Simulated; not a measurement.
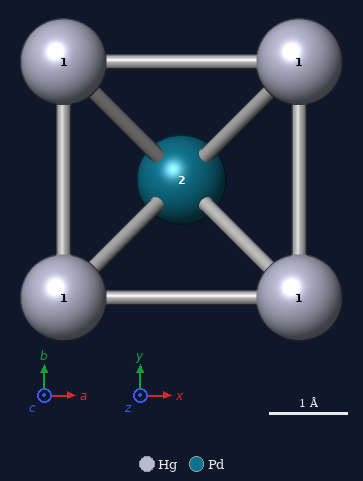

Crystalline HgPd (P4/mmm): the cell is strained equally along x and y and separately along z, with the atoms kept at their fractional coordinates. x, y and z are the Cartesian axes of the input. The picture shows the reference cell. Style: ball-and-stick. Shown: the cell of the calculation, along the c axis.

All numbers below come from DFT PBEsol, scalar-relativistic, plane waves, PAW. Set-up: plane-wave cutoff 420 eV; k-point mesh 16 × 16 × 14; occupations gaussian; smearing width 0.15 eV; no spin polarisation. Energies (free energies at the smearing named) are counted from the cell as listed in its source, which wasn't relaxed.

The input:
```yaml
crystal:
  lattice:
    - [3.0299525574, 0.0, 0.0]
    - [0.0, 3.0299525574, 0.0]
    - [0.0, 0.0, 3.692]
  atoms:
    - { symbol: Hg, position: [0.0, 0.0, 0.0] }
    - { symbol: Pd, position: [0.5, 0.5, 0.5] }
basis:
  ecutwfc: 420
kpoints:
  mp_grid: { grid: [16, 16, 14] }
hamiltonian:
  xc: pbesol
scf:
  occupations: { method: gaussian, width: 0.15 }
output:
  forces: true
  stress: true
  eigenvalues: true
```

Run as
```bash
dft run input.yaml --threads 1 --pin off --max-ram 2560MiB --backend cpu --events-out ev --progress --plain --runs-dir out
```

Predict the energy profile on a grid with rows −0.030, −0.015, 0.000, 0.015, 0.030 and columns −0.030, −0.015, 0.000, 0.015, 0.030 (strain along x and y; strain along z).

Answer. Rows: strain along x and y; columns: strain along z; values in meV/atom.

```csv
,−0.030,−0.015,0.000,0.015,0.030
−0.030,73.0,49.2,31.1,18.4,10.7
−0.015,32.1,17.1,7.0,1.7,0.8
0.000,9.8,2.8,0.0,1.2,6.2
0.015,3.5,3.6,7.3,14.4,24.7
0.030,10.7,17.2,26.8,39.2,54.2
```

In pairs of (strain along x and y; strain along z): the lowest computed point lies at (0.000, 0.000) (0.0 meV/atom), the highest at (−0.030, −0.030) (73.0 meV/atom). The valley is tilted: raising the in-plane strain is made harder by raising the strain along z. Over the ranges scanned the energy rises more along the first axis, the in-plane strain. The pressure runs from −10.0 GPa at (0.030, 0.030) to 17.4 GPa at (−0.030, −0.030).

Time and hardware: 25 of the runs behind this (PBEsol single point; inputs of 2 atoms) took 11 to 20 s of wall time each (median 14 s), on one thread of Arm Neoverse V1. The hosts were shared, so the times are rough. The program was a development build.
